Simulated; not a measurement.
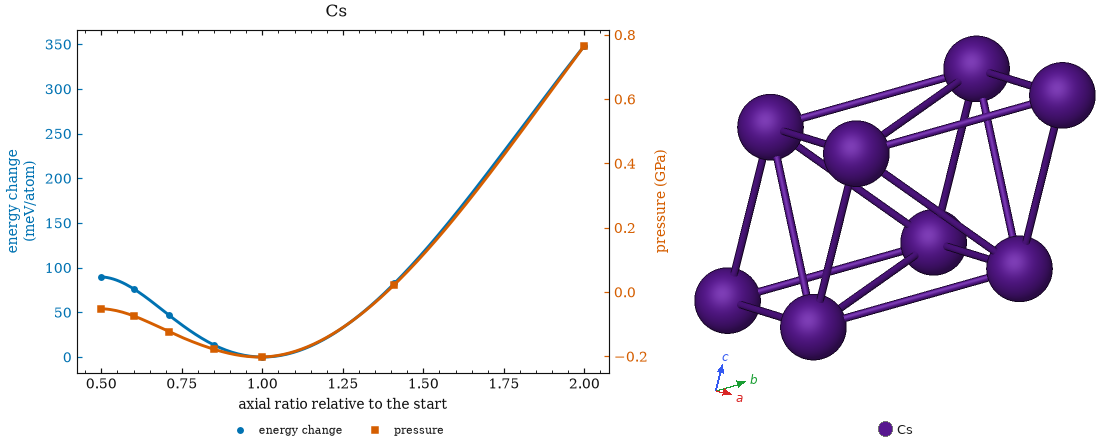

The plot gives the computed energy change and pressure against relative axial ratio for Cs, space group Fm-3m (No. 225). The cell is drawn beside the plot.

Structure:
```xyz
1
Lattice="0.0000 3.9483 3.9483 3.9483 0.0000 3.9483 3.9483 3.9483 0.0000" Properties=species:S:1:pos:R:3 pbc="T T T"
Cs    0.0000    0.0000    0.0000
```

How it was computed, with an electronic-structure code: deformation of a crystal at fixed volume, lengths along the axis scaled against those across it, fractional coordinates fixed, by plane-wave density functional theory with PAW datasets, free energies less that of the undisturbed cell, pressure positive in compression; scalar-relativistic. Level: PBEsol, no spin polarisation.

wave cutoff 420 eV; k mesh 12×12×12; occupations Gaussian; smearing width 0.15 eV; k shift (0, 0, 0) (mesh steps); start as given; path trigonal; axis direction (0.5774, 0.5774, 0.5774) (Cartesian unit vector).

### Where is the energy change lowest, and are there other minima?

The lowest computed point is at relative axial ratio 1.00 (0 meV/atom), in a single well.

### Read off the course of the pressure.

It goes from −0.052 GPa at relative axial ratio 0.50 to 0.766 GPa at 2.00, not monotonically, with a low of −0.202 GPa at 1.00, and changes sign near 1.37.

Limits of the calculation: reference crystal is not relaxed.

Cost: 6 of the runs behind this (PBEsol single point) needed 2.9 to 7.8 s of wall time each (median 7.2 s), on one thread (processor not recorded). The program was a development build.
